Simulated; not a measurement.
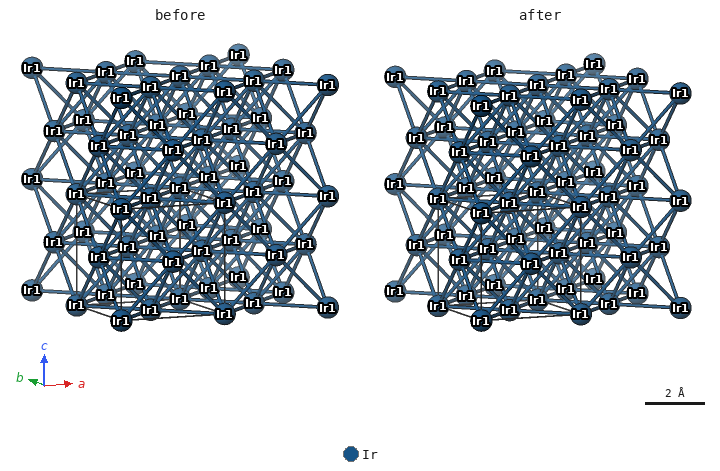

Left: a crystal of Ir (set up in Fm-3m). Right: the same structure after one change, at the same scale. The picture is a ball-and-stick view of the conventional cell (4 times the calculation's cell), repeated 2 × 2 × 2 with one cell outlined, seen slightly off an axis. Lengths and directions refer to the drawn axes.

The calculation used DFT PBE, scalar-relativistic, plane waves, PAW. Settings: plane-wave cutoff 420 eV; k-point mesh 18 × 18 × 18; occupations gaussian; smearing width 0.1 eV; no spin polarisation.

The crystal is put under a hydrostatic pressure of 50 GPa. Cell and atoms are relaxed at that pressure.

Question: What does the change do?

Answer: The drawn cell changes as follows: a = b = c 3.871 → 3.732 Å (−3.6 %); the volume changes by −10.3 %. The atoms keep their places relative to the cell (all moves are under 0.005 Å). Among the bonded contacts that change: Ir–Ir 2.737 → 2.639 Å. The space group stays Fm-3m (No. 225). Energy change: +209 meV per atom. Pressure: 0.0 GPa before, 50.0 GPa after.

Of two of the runs behind this, the shorter took 18 s of wall time and the longer 20 s, on one thread of Arm Neoverse N1 or Intel Xeon at 2.5 GHz (Skylake/Cascade Lake). For example: PBE cell relaxation, 18 s. The hosts were shared, so the times are rough. The program was a development build.
